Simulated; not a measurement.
**A point defect in Si: densities and their changes**

Supercell: a = 7.59 Å, b = 7.59 Å, c = 12.71 Å, α = 90.00°, β = 90.00°, γ = 120.00°.

Method: DFT PBE, scalar-relativistic, plane waves, PAW.

Core electrons are frozen (PAW), so the maps are meaningful between the atoms, not at the nuclei.

### 1. The defect

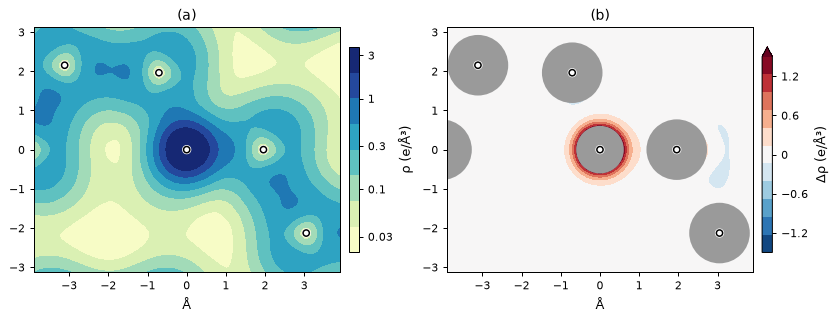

A point defect in Si, in a 32-site supercell (relaxed): (a) valence pseudo-density and (b) its difference from the perfect crystal, on a plane through the defect site (centre) and two of its neighbours; periodic copies of the defect may show near the edges. Circles mark nuclei; grey discs cover the cores in (b).

Host space group P6_3/mmc; k mesh 3×3×1, Gaussian smearing of 0.05 eV; spin-polarised. Periodic copies of the defect are only 7.6 Å apart, so its states may overlap. The defect started at one place with small seeded moments; other sites and spin states weren't tried.

Which defect is it: a silicon vacancy, interstitial Li or N on a silicon site?

N on a silicon site: the site holds an atom whose density differs from that of its host twins. Counted by group (filled d shells left out), the cell holds 1 valence electron more than the perfect one, and no moment. The electron count is odd, yet no moment remains: both spins share partly filled bands (by smearing, or filled at some k-points only), which isn't shown to be the ground state.

### 2. States near the Fermi level

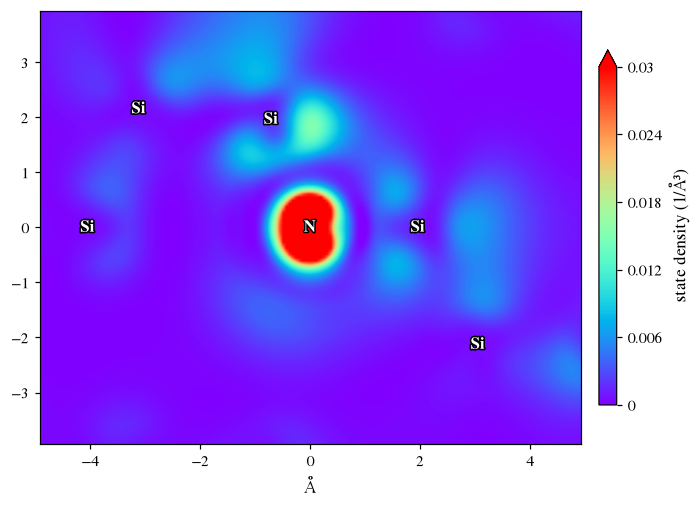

*N on a silicon site in Si (32-site supercell, relaxed). Density of the Kohn–Sham states between −0.25 and +0.25 eV from the Fermi level, scaled to one electron: a map on a plane through the defect site (centre) and two of its neighbours; periodic copies of the defect may show near the edges.*

Is this a localised defect state, and where does it sit?

The summed density of these states is partly localised: about 45 % of it stands above the even share that like atoms far from the site hold, and about 40 % lies on the five atoms within 2.1 Å of the site, out of 32. The largest shares are on the N atom at the site (10 %) and three Si atoms 2.1 Å from the site (25 % together).
Shares are sums over atomic cells sized by the Bader volumes.
The cell has no gap at its Fermi level, and in so small a cell a shallow state also piles up near the site, so this doesn't show a bound level.
Projected on a minimal set of atomic orbitals, a measure other than the cells, its character is Si 3p (70 %), Si 3s (15 %) and N 2s (10 %).
The window holds 1.8 one-electron states a cell.
The perfect supercell's gap on this k mesh is 0.6 eV (semilocal functionals narrow gaps, and a coarse mesh can miss the band edges).

### 3. Changing the charge

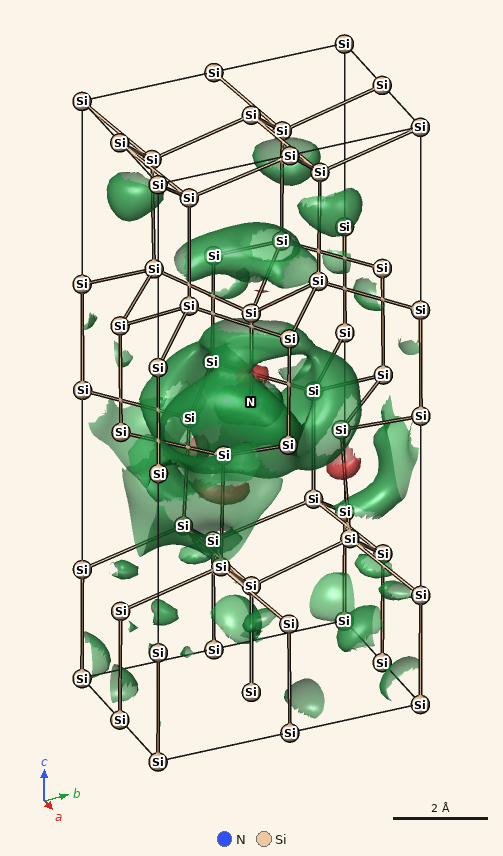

N on a silicon site in Si (32-site supercell, charge +1 at the neutral defect's positions). Change of density from the neutral defect, for each electron removed, positive where density is lost: green surfaces at +0.004 and red ones at −0.004 1/Å³, in the supercell (defect at the centre) seen slightly off an axis (the regions close to the nuclei are left out). Cores are masked to 0.6 Å (N) and 0.8 Å (Si).

Host space group P6_3/mmc; k mesh 3×3×1, Gaussian smearing of 0.05 eV; spin-polarised; the charge is compensated by a uniform background, with no correction for the cell's size. Periodic copies of the defect are only 7.6 Å apart, so its states may overlap. The defect started at one place with small seeded moments; other sites and spin states weren't tried.

Does the defect hold the charge?

The map is the change of the whole density, so it holds the host's screening as well as the carrier: about 10 % of it stands above the even share that like atoms far from the site hold, and about 20 % lies on the five atoms within 2.1 Å of the site, out of 32. The largest shares are on three Si atoms 2.1 Å from the site (15 % together).
- Shares are sums over atomic cells sized by the Bader volumes.
- The moment goes from 0.0 to 0.3 μB; a value that isn't whole means levels partly filled, by the smearing or over the k-points.
- The charged cell has no gap at its Fermi level and the moment changes by less than the charge: the charge is exchanged largely with partly filled bands or levels, so in this small cell it isn't a clean charge state of the defect, whatever the isolated defect does.
- The neutral cell has no gap at its Fermi level: its highest electrons sit in a partly filled band, so moments needn't be whole; PBE's narrow gaps, its spreading of carriers and the small cell can add to this.

Time and hardware: 5 timed runs behind this (inputs of 32 atoms) needed 2.7 s to 3.1 min of wall time each (median 1.8 min), on 4 threads of Arm Neoverse V1. Launch command: `dft run input.yaml --threads 4 --pin off --max-ram 10240MiB --backend cpu --events-out ev --progress --plain --runs-dir out`. The machines were shared, and the program was a development build.
